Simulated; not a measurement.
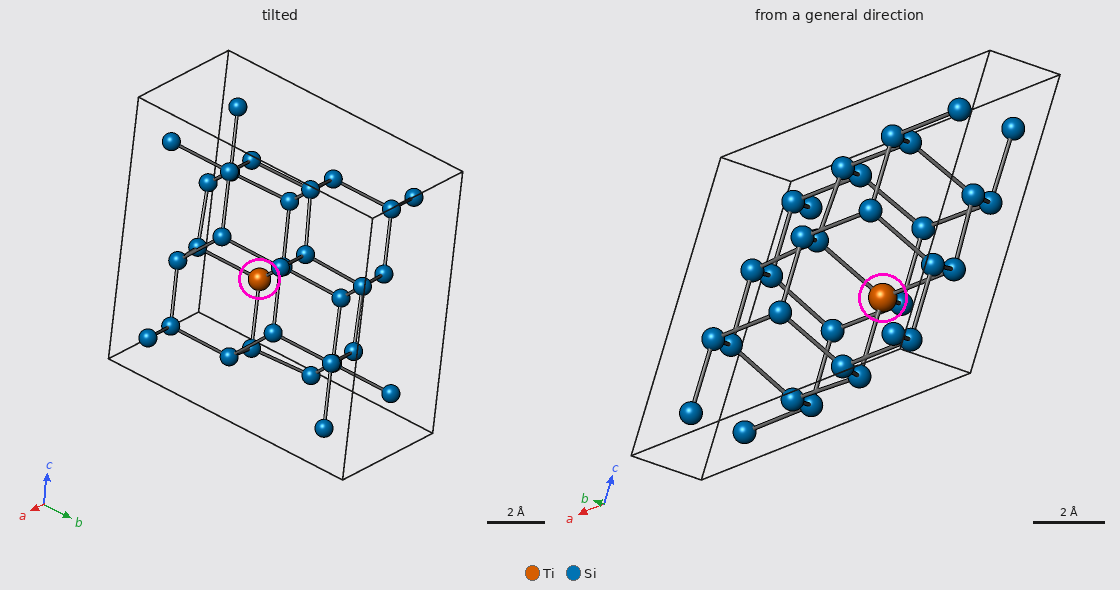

Drawn in the ball-and-stick manner and seen slightly off an axis and from a general direction. Thin lines show the supercell, with boundary atoms drawn in all their periodic places. The host is Si, in a cell of 32 sites, and the cell is neutral. A ring marks the defect's site.

Question: Spot the defect.

Answer: Titanium on a silicon site (a substitutional impurity). It is bonded to four Si in a tetrahedral arrangement at about 2.5 Å.

All computed values are from the program, DFT PBEsol, scalar-relativistic, plane waves, PAW. Settings: a 420 eV plane-wave basis, a 3×3×3 k-point grid, Gaussian smearing of 0.02 eV, collinear spins.

Question: Does a spin moment come with the defect?

Answer: No net moment in this solution.

The atoms were relaxed in the host's cell with DFT PBEsol, scalar-relativistic, plane waves, PAW.

Time and hardware: the PBEsol relaxation behind this (32 atoms in its input) took 5.6 min (wall time) on 4 threads of Arm Neoverse V1, with a peak memory of 2.5 GiB. The machine was shared, so the time is rough. The program was a development build.
